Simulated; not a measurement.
```xyz
6
Lattice="3.0214 0.0000 0.0000 -1.5107 2.6166 0.0000 0.0000 0.0000 14.3502" Properties=species:S:1:pos:R:3 pbc="T T T"
Cd    1.5107    0.8722   11.9584
Cd    0.0000    0.0000    7.1751
Cd    0.0000    1.7444    2.3917
Ag    1.5107    0.8722    4.7833
Ag    0.0000    1.7444    9.5668
Ag    0.0000    0.0000    0.0000
```

Space group R-3m; the calculation finds a residual pressure of about −7 GPa at this fixed cell. The cell comes from a database of computed structures, not from a measurement.

These are results of DFT LDA, scalar-relativistic, plane waves, PAW, not measurements.

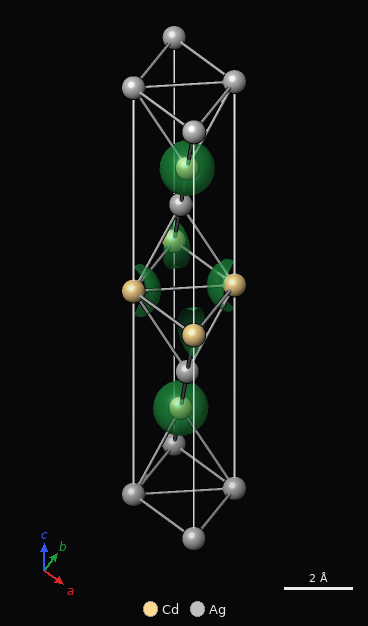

CdAg. Density of the Kohn–Sham states from −9.8 to −6.5 eV about the Fermi level (the lower third of the occupied valence band), scaled to one electron a cell: green surface at 0.1 1/Å³, in the conventional cell seen at an oblique angle.

In a PAW calculation such maps are meaningful between the atoms, not at the nuclei.

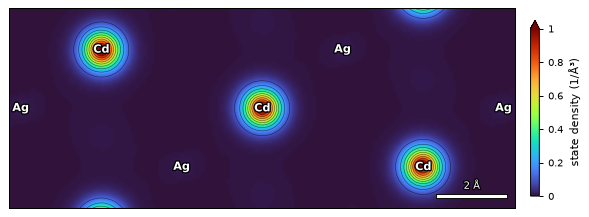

Second picture: a map on the (110) plane of the conventional cell.

### Describe these states.

Löwdin projections on the PAW files' atomic orbitals give Cd 4d (90 %).
- In space (atomic cells sized by Bader volumes) the density divides as Cd about 95 % and Ag little.
- It nearly vanishes midway along the shortest Ag–Cd contact.
- Little of the density lies between the atoms' surroundings.

The run took 55 s on 1 thread of Arm Neoverse N1 (shared host), peak memory 0.77 GiB.
